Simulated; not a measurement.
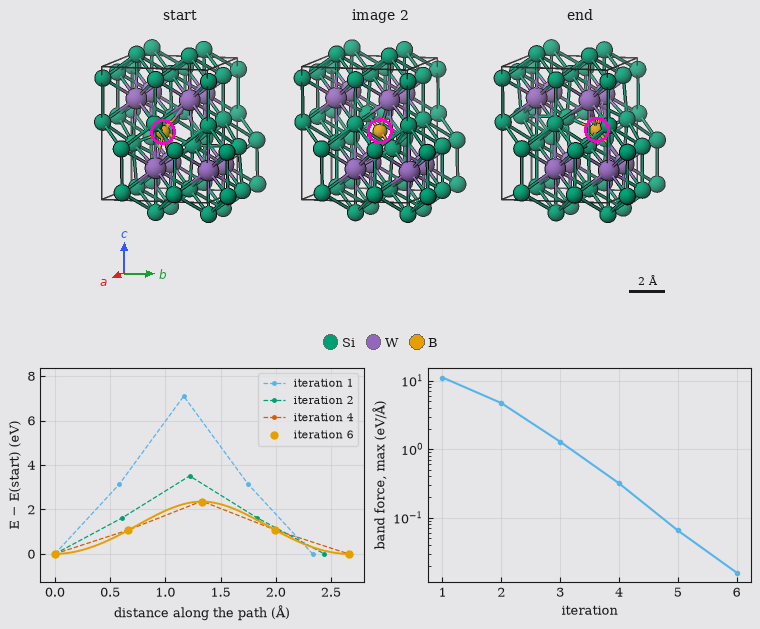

A nudged-elastic-band calculation for a defect cell of composition Si₁₆BW₈ (25 atoms in the cell). Images are numbered from 0 (start) to 4 (end). The plot follows the band through its iterations. Style: ball-and-stick. Shown: the simulation cell (origin moved), slightly off an axis. The moving atom is ringed, with any periodic copies. Bonds to atoms that aren't drawn are left out.

The calculation used DFT PBE, scalar-relativistic, plane waves, PAW. Set-up: plane-wave cutoff 420 eV; k-point mesh 4 × 4 × 3; Gaussian smearing 0.1 eV; 3 movable images; climbing image.

Judge this run.

The run is converged, with reservations. The band converged in 6 iterations. The largest component of the band force went from 11 to 0.016 eV/Å. The climbing image converged on the top of the path. Its curvatures weren't checked. The first iteration put the highest image at 7.10 eV. The two ends have the same energy, and the highest point, image 2, lies 2.36 eV above the start.

Limits of the set-up: the periodic images lie only 6.5 Å apart, so the values are limited by the cell's size.

The run took 11 min on 4 threads of Intel(R) Xeon(R) Platinum 8175M CPU @ 2.50GHz (Skylake/Cascade Lake) (shared host), peak memory 3.2 GiB.
